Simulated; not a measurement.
System: W, space group Fm-3m (No. 225).

Structure:
```yaml
crystal:
  lattice:
    - [0.00000, 1.99996, 1.99996]
    - [1.99996, 0.00000, 1.99996]
    - [1.99996, 1.99996, 0.00000]
  atoms:
    - { symbol: W, position: [0.00000, 0.00000, 0.00000] }
```

Input of one of the runs behind the figure:
```
crystal:
  lattice:
    - [0.0, 1.9999602753, 1.9999602753]
    - [1.9999602753, 0.0, 1.9999602753]
    - [1.9999602753, 1.9999602753, 0.0]
  atoms:
    - { symbol: W, position: [0.0, 0.0, 0.0] }
basis:
  ecutwfc: 420
kpoints:
  mp_grid: { grid: [20, 20, 20] }
hamiltonian:
  xc: pbesol
scf:
  occupations: { method: fermi_dirac, width: 0.15 }
output:
  eigenvalues: true
phonons:
  method: dfpt
  eigenvectors: true
  qmesh: [2, 2, 2]
  temperatures: { t_max: 1000, t_step: 100 }
  qpath:
    path:
      - [[0.0, 0.0, 0.0], [0.5, 0.0, 0.5], [0.625, 0.25, 0.625]]
      - [[0.375, 0.375, 0.75], [0.0, 0.0, 0.0], [0.5, 0.5, 0.5], [0.5, 0.25, 0.75], [0.5, 0.0, 0.5]]
    npoints: 8
```

Run as:
```bash
dft run input.yaml --threads 1 --pin off --max-ram 3072MiB --backend cpu --events-out ev --progress --plain --runs-dir out
```

Computed with an electronic-structure code: mode Grüneisen parameters, minus d ln(frequency) over d ln(volume), from cells at 0.98 and 1.02 times the rest volume with shape and atoms relaxed, modes matched by rank; plane waves with PAW datasets, Γ-centred k mesh. Level: PBEsol, no spin polarisation.

wave cutoff 420 eV; k mesh 20×20×20; occupations Fermi–Dirac; smearing width 0.15 eV; phonon method linear response; q mesh 2×2×2.

Predict the mode Grüneisen parameters against frequency.

They run from 1.91 to 7.79; none is negative, so every mode shown stiffens under compression.

```csv
at,frequency (cm⁻¹),γ
(0 0 -0.5),32.0,7.79
(0 0 -0.5),32.0,7.79
(0 0 -0.5),229.2,1.91
(0 -0.5 -0.5),107.7,3.20
(0 -0.5 -0.5),107.7,3.20
(0 -0.5 -0.5),217.0,2.09
```

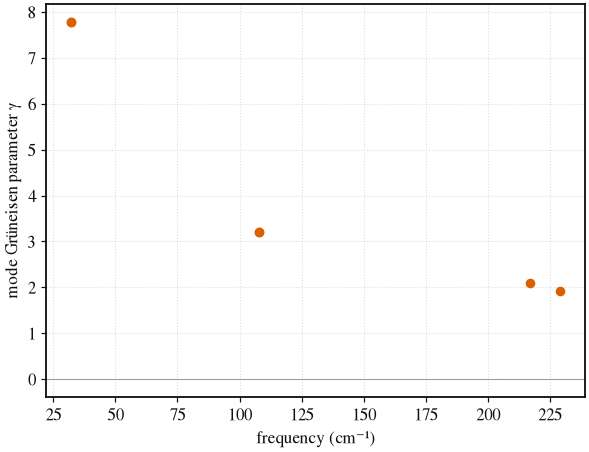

Caveats: levels loosely converged; metal sensitive to the k mesh; vibrations at or below zero.

Wall times: PBEsol single point (2 runs), 2.5 to 3.6 s each; PBEsol cell relaxation, 12 s; PBEsol phonon run (3 runs), 78 to 80 s each. They ran on one thread of Intel Xeon Platinum 8259CL (Skylake/Cascade Lake). This isn't a like-for-like benchmark. The hosts were shared, and the program was a development build.
